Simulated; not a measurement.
System: fluorite-type CdF₂, space group Fm-3m (No. 225), 3 atoms in the primitive cell. The cell is scaled uniformly. Level of theory: PBE, all-electron LAPW, no spin polarisation, no spin-orbit coupling, 9×9×9 k mesh, Fermi-Dirac smearing of 0.05 eV.

At 5.4 GPa the direct gap is 3.60 eV (Γ).

**How does this gap move from −0.6 GPa to 13.9 GPa?**

Γ rises by 0.28 eV. A straight line through the points has a slope of +19 at Γ (meV per GPa).

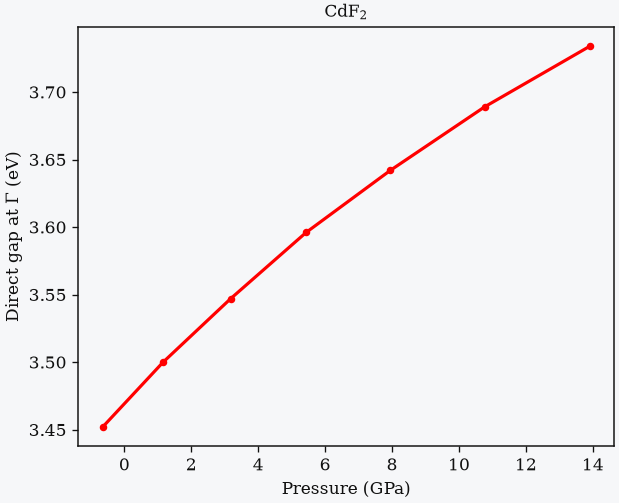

Direct gap at Γ.

| pressure | Γ (eV) | volume (Å³/atom) |
| --- | --- | --- |
| −0.6 GPa | 3.45 | 13.82 |
| 1.2 GPa | 3.50 | 13.56 |
| 3.2 GPa | 3.55 | 13.30 |
| 5.4 GPa | 3.60 | 13.03 |
| 7.9 GPa | 3.64 | 12.77 |
| 10.8 GPa | 3.69 | 12.51 |
| 13.9 GPa | 3.73 | 12.25 |

The smallest gap over all k points computed is 2.91, 2.98, 3.05, 3.12, 3.20, 3.27 and 3.35 eV in turn; it lies up to 0.54 eV under the lowest value plotted. LDA, GGA and most meta-GGA functionals understate gaps. A mesh with an odd division misses points of the zone boundary, where a smaller gap can lie.

Time and hardware: 7 timed runs behind this (PBE single point; inputs of 3 atoms) took 5.2 to 6.9 s of wall time each (median 6.1 s), on 2 threads of Intel Xeon Platinum 8488C (Sapphire Rapids). The hosts were shared with other jobs. The program was a development build.
